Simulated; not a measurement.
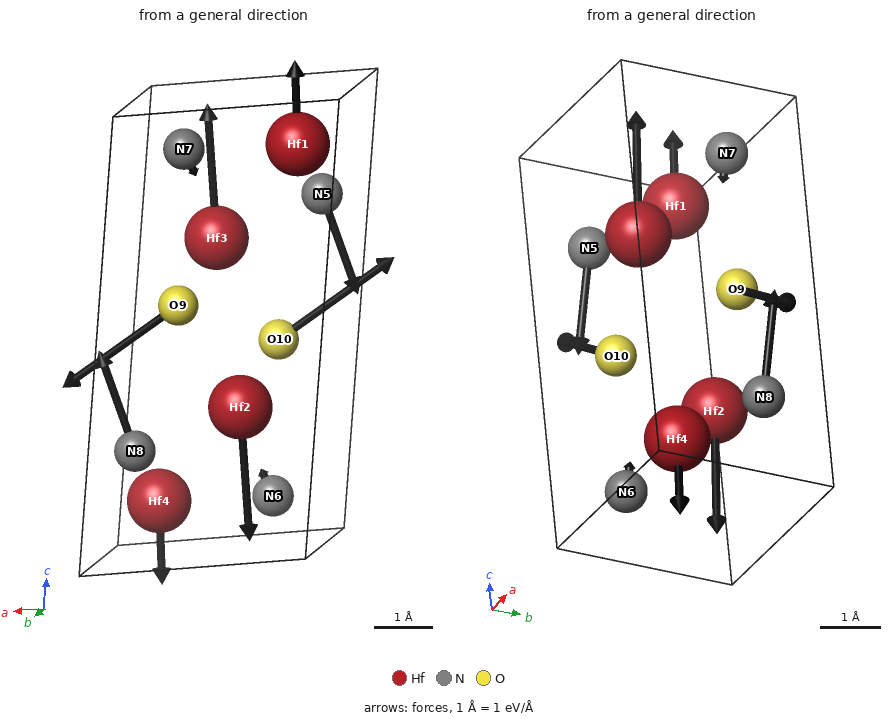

An orthographic spheres-only view of the structure, from two general directions. The lines enclose the simulation cell; boundary atoms appear with their images. The arrows are the computed forces on the atoms.

System: Hf₂N₂O. Run with DFT PBEsol, scalar-relativistic, plane waves, PAW and these settings: 420 eV cutoff, an 8×8×4 grid in reciprocal space, Gaussian smearing of 0.05 eV, no spin polarisation.

**Is the structure at a minimum of the energy?**

No. The atoms still feel forces of up to about 2.2 eV/Å, far above a usual threshold of 0.01 to 0.03 eV/Å.

**On which atom is the force largest?**

O9 and O10, about 2.2 eV/Å.

Origin of the cell: a structure listed in the Materials Project. The cell was then strained or its atoms displaced on purpose. The program was used for an electronic-structure calculation on it.

The PBEsol single point behind this (10 atoms in its input) took 14 s on 2 threads of Intel Xeon 6975P-C (Granite Rapids), with a peak memory of 0.85 GiB. The host was shared with other jobs. The program was a development build.
